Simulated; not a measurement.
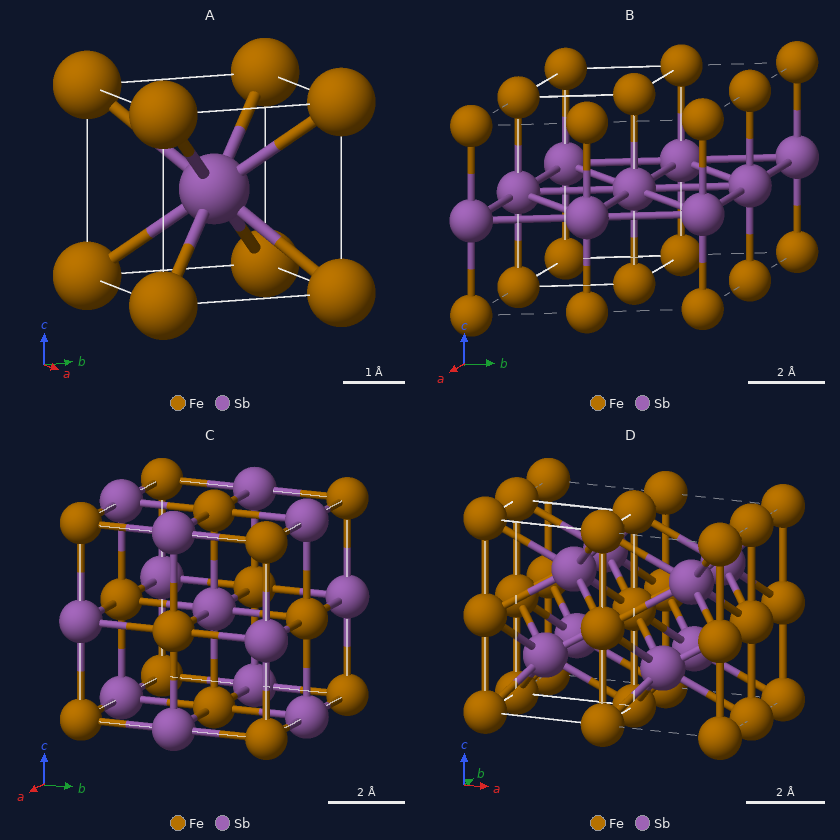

Four structures of FeSb, each relaxed to rest (conventional cells in solid outline, small ones repeated, each panel with its own scale). Method: DFT PBE, scalar-relativistic, plane waves, PAW, with collinear spins.

### Give the type and space group of each panel.

A: caesium chloride (CsCl, B2) type, Pm-3m; B: 2 atoms a cell on a primitive hexagonal lattice, P6/mmm; C: rock salt (NaCl type), Fm-3m; D: nickel arsenide (NiAs) type, P6_3/mmc.

### Which of these is lowest in energy, and how far above it do the others lie?

D, then A (+352 meV/atom), C (+413 meV/atom) and B (+860 meV/atom), energies at zero smearing.

### Collect the results in a table.

| panel | structure | E − E(lowest) (meV/atom) | volume (Å³/atom) | gap (eV) |
| --- | --- | --- | --- | --- |
| D | P6_3/mmc | 0 | 17.6 | metal |
| A | Pm-3m | 352 | 16.1 | metal |
| C | Fm-3m | 413 | 19.4 | metal |
| B | P6/mmm | 860 | 21.8 | metal |

Some of these may be structure types tried for this composition rather than known phases, and the most stable form need not be among them. Gaps are taken on the k-mesh, the band path or extra points of each run.

Time and hardware: 4 timed runs behind this (PBE cell relaxation; inputs of 2 to 4 atoms) took 83 s to 4.1 min of wall time each, on 1 to 2 threads of Arm Neoverse V1 or Arm Neoverse V2. Launch command of the longest: `dft run input.yaml --threads 1 --pin off --max-ram 2048MiB --backend cpu --events-out ev --progress --plain --runs-dir out`. The hosts were shared, and the program was a development build.
